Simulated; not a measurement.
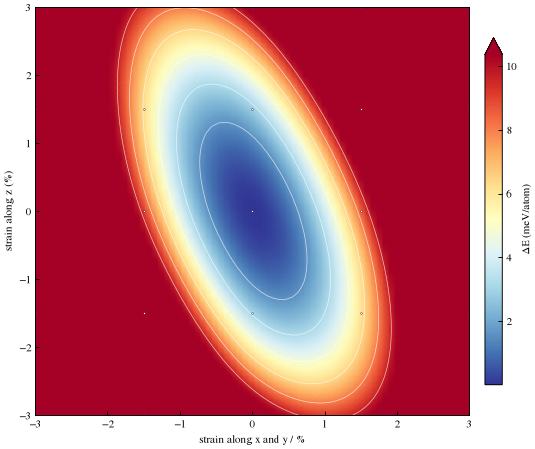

AlRu (Pm-3m, No. 221; 2 atoms in the cell). The cell is strained homogeneously, by one strain along x and y and another along z, with fractional coordinates fixed (x, y and z along the cube axes). First axis: strain along x and y. Second axis: strain along z. The scan uses a 5 × 5 grid. Points are written as (first, second). Energies: meV/atom, counted from the lowest grid point. Computed with an electronic-structure code, DFT PBE, scalar-relativistic, plane waves, PAW. Settings: cutoff 420 eV, k-mesh 20×20×20, gaussian smearing 0.15 eV, no spin polarisation.

In the figure: a smooth colour map with a few white contour lines, dots at the grid points, one colour for all values above the top of the scale. Between grid points the surface is interpolated.

Estimate the clamped-ion elastic constants that this map fixes.

Answer. With the cell volume of 27.1 Å³, the curvatures of the interpolated surface at its minimum give C₁₁ + C₂₂ + 2C₁₂ ≈ 920 GPa, C₃₃ ≈ 310 GPa and C₁₃ + C₂₃ ≈ 300 GPa (clamped ions, Cartesian axes of the cell). A stretch of 1 % along z with free sides (kept equal in x and y) would change the in-plane lengths by about −0.32 %.
